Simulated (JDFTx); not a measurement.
# Geometry relaxation, with input and output: Ir (part 2 of 2)

Continued. System: Ir (P6₃/mmc, 2 atoms in the cell). Method: Kohn-Sham DFT of a periodic cell, PBE, PseudoDojo-SR-PBE-0.5-stringent, no spin polarisation (JDFTx 1.7.0 (patched build)); cutoff 925.19 eV, 6×6×3 k-mesh, fermi-dirac of 0.05 eV. The structure derives from a Materials Project entry.

Geometry of the input (Å; fractional positions):
```
2.7514  0.0000  0.0000
-1.3757  2.3828  0.0000
0.0000  0.0000  4.4623
Ir 0.3333  0.6667  0.2500
Ir 0.6667  0.3333  0.7500
```

Output, continued
```
Setting wave functions to eigenvectors of Hamiltonian
# Lattice vectors:
R =
[      5.22562     -2.61281            0  ]
[ -2.92514e-13      4.52552            0  ]
[            0            0      8.28547  ]
unit cell volume = 195.94

# Strain tensor in Cartesian coordinates:
[   0.00505321 -5.62293e-14            0  ]
[ -5.62596e-14   0.00505321            0  ]
[            0            0   -0.0174369  ]

# Stress tensor in Cartesian coordinates [Eh/a0^3]:
[ -3.96795e-05            0            0  ]
[            0 -3.96795e-05            0  ]
[            0            0  9.08857e-06  ]

# Ionic positions in cartesian coordinates:
ion Ir  -0.000000000033670   3.017015485349505   2.071367274208590 1
ion Ir   2.612812053890697   1.508507742699733   6.214101822625771 1

# Forces in Cartesian coordinates:
force Ir   0.000000000000000  -0.000000000000000  -0.000000000000000 1
force Ir   0.000000000000000  -0.000000000000000  -0.000000000000000 1

# Energy components:
   Eewald =     -181.0361342353569682
       EH =       29.8790617461237140
     Eloc =     -111.5044302255528663
      Enl =       11.7924875660961703
      Exc =      -43.7136468695645704
 Exc_core =       17.3257825467892559
       KE =       64.2689586775534281
-------------------------------------
     Etot =     -212.9879207939118828
       TS =        0.0006854119908785
-------------------------------------
        F =     -212.9886062059027552

LatticeMinimize: Iter:   2  F: -212.988606205902755  |grad|_K:  1.913e-03  alpha:  1.000e+00  linmin: -5.627e-01

#--- Lowdin population analysis ---
# oxidation-state Ir +0.180 +0.180

-------- Electronic minimization -----------
Will mix electronic density at each iteration.
	FillingsUpdate:  mu: +0.921577039  nElectrons: 34.000000
	FillingsUpdate:  mu: +0.916952092  nElectrons: 34.000000
SCF: Cycle:  0   F: -212.988615254931545   dF: -1.388e-05   |Residual|: 4.069e-04   |deigs|: 7.319e-06
	FillingsUpdate:  mu: +0.916939850  nElectrons: 34.000000
SCF: Cycle:  1   F: -212.988615712562478   dF: -4.576e-07   |Residual|: 2.004e-04   |deigs|: 1.211e-05
	FillingsUpdate:  mu: +0.916930050  nElectrons: 34.000000
[... 6 further cycles ...]
SCF: Cycle:  8   F: -212.988616036775596   dF: -9.909e-10   |Residual|: 4.181e-07   |deigs|: 3.978e-06
	FillingsUpdate:  mu: +0.916931647  nElectrons: 34.000000
SCF: Cycle:  9   F: -212.988616037118618   dF: -3.430e-10   |Residual|: 2.335e-07   |deigs|: 4.816e-06
SCF: Converged (|Delta E|<1.000000e-09 for 2 iters).

Setting wave functions to eigenvectors of Hamiltonian
# Lattice vectors:
R =
[      5.23783     -2.61892            0  ]
[ -4.30102e-13      4.53609            0  ]
[            0            0      8.28136  ]
unit cell volume = 196.759

# Strain tensor in Cartesian coordinates:
[   0.00740082  -8.2738e-14            0  ]
[ -8.27222e-14   0.00740082            0  ]
[            0            0   -0.0179241  ]

# Stress tensor in Cartesian coordinates [Eh/a0^3]:
[  2.18326e-05            0            0  ]
[            0  2.18326e-05            0  ]
[            0            0  2.81525e-05  ]

# Ionic positions in cartesian coordinates:
ion Ir  -0.000000000033828   3.024062630740754   2.070340251661850 1
ion Ir   2.618915060823691   1.512031315395347   6.211020754985552 1

# Forces in Cartesian coordinates:
force Ir  -0.000000000000000   0.000000000000000   0.000000000000000 1
force Ir   0.000000000000000   0.000000000000000   0.000000000000000 1

# Energy components:
   Eewald =     -180.7802312550665818
       EH =       29.9906988047388658
     Eloc =     -111.8626521443006254
      Enl =       11.7908010688656084
      Exc =      -43.7081025451956862
 Exc_core =       17.3257824651028223
       KE =       64.2557718539934086
-------------------------------------
     Etot =     -212.9879317518622202
       TS =        0.0006842852564026
-------------------------------------
        F =     -212.9886160371186179

LatticeMinimize: Iter:   3  F: -212.988616037118618  |grad|_K:  1.412e-03  alpha:  1.000e+00  linmin:  6.308e-01

#--- Lowdin population analysis ---
# oxidation-state Ir +0.180 +0.180

-------- Electronic minimization -----------
Will mix electronic density at each iteration.
	FillingsUpdate:  mu: +0.916931647  nElectrons: 34.000000
	FillingsUpdate:  mu: +0.919761646  nElectrons: 34.000000
SCF: Cycle:  0   F: -212.988620546445333   dF: -2.025e-06   |Residual|: 1.088e-04   |deigs|: 1.977e-06
	FillingsUpdate:  mu: +0.919767212  nElectrons: 34.000000
SCF: Cycle:  1   F: -212.988620687482637   dF: -1.410e-07   |Residual|: 5.245e-05   |deigs|: 6.025e-06
	FillingsUpdate:  mu: +0.919771252  nElectrons: 34.000000
[... 5 further cycles ...]
SCF: Cycle:  7   F: -212.988620815615633   dF: -3.862e-10   |Residual|: 2.252e-06   |deigs|: 1.158e-06
	FillingsUpdate:  mu: +0.919772172  nElectrons: 34.000000
SCF: Cycle:  8   F: -212.988620815874754   dF: -2.591e-10   |Residual|: 4.975e-07   |deigs|: 6.569e-06
SCF: Converged (|Delta E|<1.000000e-09 for 2 iters).

Setting wave functions to eigenvectors of Hamiltonian
# Lattice vectors:
R =
[      5.23395     -2.61698            0  ]
[ -3.86063e-13      4.53273            0  ]
[            0            0      8.27348  ]
unit cell volume = 196.281

# Strain tensor in Cartesian coordinates:
[    0.0066546 -7.42683e-14            0  ]
[ -7.42521e-14    0.0066546            0  ]
[            0            0   -0.0188593  ]

# Stress tensor in Cartesian coordinates [Eh/a0^3]:
[ -4.79414e-06            0            0  ]
[            0 -4.79414e-06            0  ]
[            0            0 -3.77996e-06  ]

# Ionic positions in cartesian coordinates:
ion Ir  -0.000000000033778   3.021822591328490   2.068368800801513 1
ion Ir   2.616975129787188   1.510911295689218   6.205106402404541 1

# Forces in Cartesian coordinates:
force Ir   0.000000000000000   0.000000000000000  -0.000000000000000 1
force Ir  -0.000000000000000  -0.000000000000000  -0.000000000000000 1

# Energy components:
   Eewald =     -180.9266610228515333
       EH =       29.9281064124495906
     Eloc =     -111.6592424097577521
      Enl =       11.7918216260770787
      Exc =      -43.7114220145300791
 Exc_core =       17.3257824975403274
       KE =       64.2636756091221315
-------------------------------------
     Etot =     -212.9879393019502345
       TS =        0.0006815139245333
-------------------------------------
        F =     -212.9886208158747536

LatticeMinimize: Iter:   4  F: -212.988620815874754  |grad|_K:  2.617e-04  alpha:  1.000e+00  linmin:  9.739e-01

#--- Lowdin population analysis ---
# oxidation-state Ir +0.180 +0.180

-------- Electronic minimization -----------
Will mix electronic density at each iteration.
	FillingsUpdate:  mu: +0.919772172  nElectrons: 34.000000
	FillingsUpdate:  mu: +0.919356177  nElectrons: 34.000000
SCF: Cycle:  0   F: -212.988620979881631   dF: -4.117e-08   |Residual|: 1.539e-05   |deigs|: 5.890e-06
	FillingsUpdate:  mu: +0.919354837  nElectrons: 34.000000
SCF: Cycle:  1   F: -212.988620985166904   dF: -5.285e-09   |Residual|: 7.966e-06   |deigs|: 2.713e-06
	FillingsUpdate:  mu: +0.919354858  nElectrons: 34.000000
SCF: Cycle:  2   F: -212.988620987497569   dF: -2.331e-09   |Residual|: 3.137e-06   |deigs|: 3.372e-06
	FillingsUpdate:  mu: +0.919354737  nElectrons: 34.000000
SCF: Cycle:  3   F: -212.988620988054350   dF: -5.568e-10   |Residual|: 5.953e-07   |deigs|: 1.766e-06
	FillingsUpdate:  mu: +0.919354673  nElectrons: 34.000000
SCF: Cycle:  4   F: -212.988620988334844   dF: -2.805e-10   |Residual|: 4.334e-07   |deigs|: 4.944e-06
SCF: Converged (|Delta E|<1.000000e-09 for 2 iters).

Setting wave functions to eigenvectors of Hamiltonian
# Lattice vectors:
R =
[      5.23464     -2.61732            0  ]
[ -3.93824e-13      4.53333            0  ]
[            0            0       8.2743  ]
unit cell volume = 196.352

# Strain tensor in Cartesian coordinates:
[    0.0067864 -7.57785e-14            0  ]
[ -7.57449e-14    0.0067864            0  ]
[            0            0   -0.0187616  ]

# Stress tensor in Cartesian coordinates [Eh/a0^3]:
[ -5.62591e-07            0            0  ]
[            0 -5.62591e-07            0  ]
[            0            0  2.32938e-07  ]

# Ionic positions in cartesian coordinates:
ion Ir  -0.000000000033787   3.022218240940286   2.068574708078835 1
ion Ir   2.617317772402003   1.511109120495116   6.205724124236505 1

# Forces in Cartesian coordinates:
force Ir   0.000000000000000   0.000000000000000   0.000000000000000 1
force Ir  -0.000000000000000   0.000000000000000  -0.000000000000000 1

# Energy components:
   Eewald =     -180.9048158697033557
       EH =       29.9374848067991124
     Eloc =     -111.6896373806297618
      Enl =       11.7916724089975737
      Exc =      -43.7109315154300688
 Exc_core =       17.3257824925180515
       KE =       64.2625059051762548
-------------------------------------
     Etot =     -212.9879391522721619
       TS =        0.0006818360626878
-------------------------------------
        F =     -212.9886209883348442

LatticeMinimize: Iter:   5  F: -212.988620988334844  |grad|_K:  2.796e-05  alpha:  1.000e+00  linmin: -7.122e-01

#--- Lowdin population analysis ---
# oxidation-state Ir +0.180 +0.180

-------- Electronic minimization -----------
Will mix electronic density at each iteration.
	FillingsUpdate:  mu: +0.919354673  nElectrons: 34.000000
	FillingsUpdate:  mu: +0.919328468  nElectrons: 34.000000
SCF: Cycle:  0   F: -212.988620990595621   dF: -5.696e-10   |Residual|: 2.780e-06   |deigs|: 3.219e-06
	FillingsUpdate:  mu: +0.919328260  nElectrons: 34.000000
SCF: Cycle:  1   F: -212.988620990944952   dF: -3.493e-10   |Residual|: 2.225e-06   |deigs|: 4.976e-06
SCF: Converged (|Delta E|<1.000000e-09 for 2 iters).

Setting wave functions to eigenvectors of Hamiltonian
# Lattice vectors:
R =
[      5.23472     -2.61736            0  ]
[ -3.94768e-13       4.5334            0  ]
[            0            0      8.27423  ]
unit cell volume = 196.356

# Strain tensor in Cartesian coordinates:
[   0.00680242 -7.59804e-14            0  ]
[ -7.59264e-14   0.00680242            0  ]
[            0            0   -0.0187693  ]

# Stress tensor in Cartesian coordinates [Eh/a0^3]:
[ -1.48925e-07            0            0  ]
[            0 -1.48925e-07            0  ]
[            0            0  3.65641e-07  ]

# Ionic positions in cartesian coordinates:
ion Ir  -0.000000000033788   3.022266325769806   2.068558516984942 1
ion Ir   2.617359415085903   1.511133162909875   6.205675550954827 1

# Forces in Cartesian coordinates:
force Ir   0.000000000000000   0.000000000000000  -0.000000000000000 1
force Ir  -0.000000000000000   0.000000000000000  -0.000000000000000 1

# Energy components:
   Eewald =     -180.9033300920520730
       EH =       29.9381479151357262
     Eloc =     -111.6917418243031079
      Enl =       11.7916632795421243
      Exc =      -43.7109017919518124
 Exc_core =       17.3257824918574102
       KE =       64.2624408602758876
-------------------------------------
     Etot =     -212.9879391614958308
       TS =        0.0006818294491237
-------------------------------------
        F =     -212.9886209909449519

LatticeMinimize: Iter:   6  F: -212.988620990944952  |grad|_K:  1.423e-05  alpha:  1.000e+00  linmin: -7.561e-01
LatticeMinimize: Converged (|Delta F|<1.000000e-06 for 2 iters).

#--- Lowdin population analysis ---
# oxidation-state Ir +0.180 +0.180

Dumping 'run.eigStats' ...
	eMin: -2.494700 at state 0 ( [ +0.000000 +0.000000 +0.000000 ] spin 0 )
	HOMO: +0.914822 at state 5 ( [ +0.000000 +0.333333 +0.333333 ] spin 0 )
	mu  : +0.919328
	LUMO: +0.921387 at state 11 ( [ +0.166667 +0.333333 +0.333333 ] spin 0 )
	eMax: +1.594036 at state 1 ( [ +0.000000 +0.000000 +0.333333 ] spin 0 )
	HOMO-LUMO gap: +0.006565
	Optical gap  : +0.023729 at state 5 ( [ +0.000000 +0.333333 +0.333333 ] spin 0 )
Done!
```

Trajectory as extended XYZ (Å, eV, eV/Å), 7 frames, from step=0 to step=6
```
2
Lattice="2.7514 0.0000 0.0000 -1.3757 2.3828 0.0000 0.0000 0.0000 4.4623" Properties=species:S:1:pos:R:3:forces:R:3 step=0 energy=-5795.69639
Ir    0.0000    1.5885    1.1156    0.0000   0.0000   0.0000
Ir    1.3757    0.7943    3.3467    0.0000   0.0000   0.0000
2
Lattice="2.7544 -0.0000 0.0000 -1.3772 2.3854 0.0000 0.0000 0.0000 4.4375" Properties=species:S:1:pos:R:3:forces:R:3 step=1 energy=-5795.70527
Ir    0.0000    1.5903    1.1094    0.0000   0.0000   0.0000
Ir    1.3772    0.7951    3.3281    0.0000   0.0000   0.0000
2
Lattice="2.7653 -0.0000 0.0000 -1.3826 2.3948 0.0000 0.0000 0.0000 4.3845" Properties=species:S:1:pos:R:3:forces:R:3 step=2 energy=-5795.71523
Ir    0.0000    1.5965    1.0961    0.0000   0.0000   0.0000
Ir    1.3826    0.7983    3.2884    0.0000   0.0000   0.0000
2
Lattice="2.7717 -0.0000 0.0000 -1.3859 2.4004 0.0000 0.0000 0.0000 4.3823" Properties=species:S:1:pos:R:3:forces:R:3 step=3 energy=-5795.71550
Ir    0.0000    1.6003    1.0956    0.0000   0.0000   0.0000
Ir    1.3859    0.8001    3.2867    0.0000   0.0000   0.0000
2
Lattice="2.7697 -0.0000 0.0000 -1.3848 2.3986 0.0000 0.0000 0.0000 4.3781" Properties=species:S:1:pos:R:3:forces:R:3 step=4 energy=-5795.71563
Ir    0.0000    1.5991    1.0945    0.0000   0.0000   0.0000
Ir    1.3848    0.7995    3.2836    0.0000   0.0000   0.0000
2
Lattice="2.7701 -0.0000 0.0000 -1.3850 2.3989 0.0000 0.0000 0.0000 4.3786" Properties=species:S:1:pos:R:3:forces:R:3 step=5 energy=-5795.71563
Ir    0.0000    1.5993    1.0946    0.0000   0.0000   0.0000
Ir    1.3850    0.7996    3.2839    0.0000   0.0000   0.0000
2
Lattice="2.7701 -0.0000 0.0000 -1.3850 2.3990 0.0000 0.0000 0.0000 4.3785" Properties=species:S:1:pos:R:3:forces:R:3 step=6 energy=-5795.71563
Ir    0.0000    1.5993    1.0946    0.0000   0.0000   0.0000
Ir    1.3850    0.7997    3.2839    0.0000   0.0000   0.0000
```

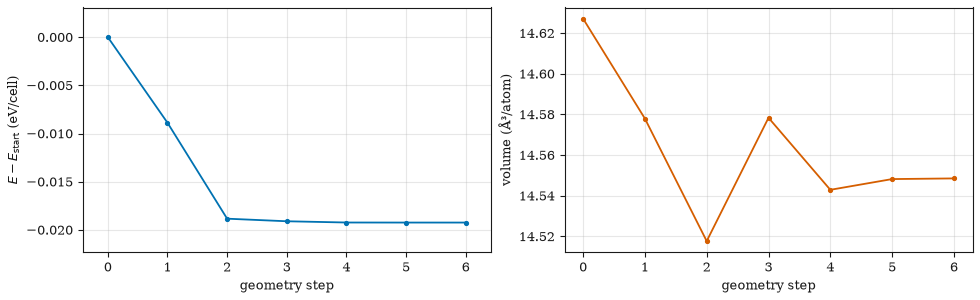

Progress of the relaxation, step by step (steps are counted from 0).

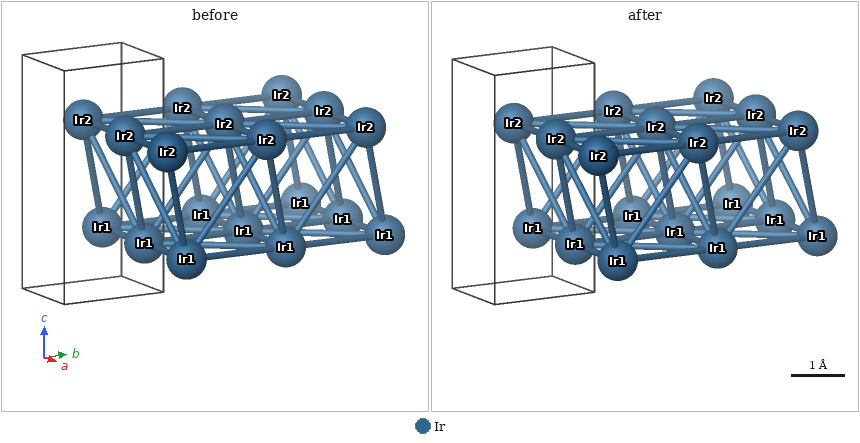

Before (left) and after (right) the relaxation, at one scale (ball-and-stick view of the cell of the calculation, repeated 3 × 3 × 1, seen slightly off an axis). No atom moves by more than 0.005 Å relative to the cell. Cell: a = b 2.751 → 2.770 Å (+0.7 %), c 4.462 → 4.379 Å (−1.9 %). Volume −0.5 %. Among the contacts that change: Ir1–Ir2 2.739 → 2.711 Å, Ir1–Ir1 2.751 → 2.770 Å. The space group stays P6_3/mmc (No. 194). Over 6 geometry steps the energy falls by 19.2 meV per cell of the calculation. All forces vanish by symmetry, so only the cell relaxes. (Atoms are counted from 1 in the order of the input.)

Results in brief

- outcome: converged
- space group (tolerance 0.01 Å): P6₃/mmc (194)
- electrons treated: 34
- free energy: −5795.7156 eV
- Fermi energy: 25.016 eV
- gap on the k-point mesh: none (metallic)
- pressure: 0.00 GPa
- final volume: 29.10 Å³
- largest force (length of the vector) at the end: under 0.001 eV/Å
- final cell: a = 2.770 Å, b = 2.770 Å, c = 4.379 Å, α = 90.00°, β = 90.00°, γ = 120.00°

Remarks

Points of doubt noted for this run: coarse mesh. Spin–orbit coupling is left out, which matters for Ir.

Hardware used: one thread of Arm Neoverse V2. The host was shared with other jobs.
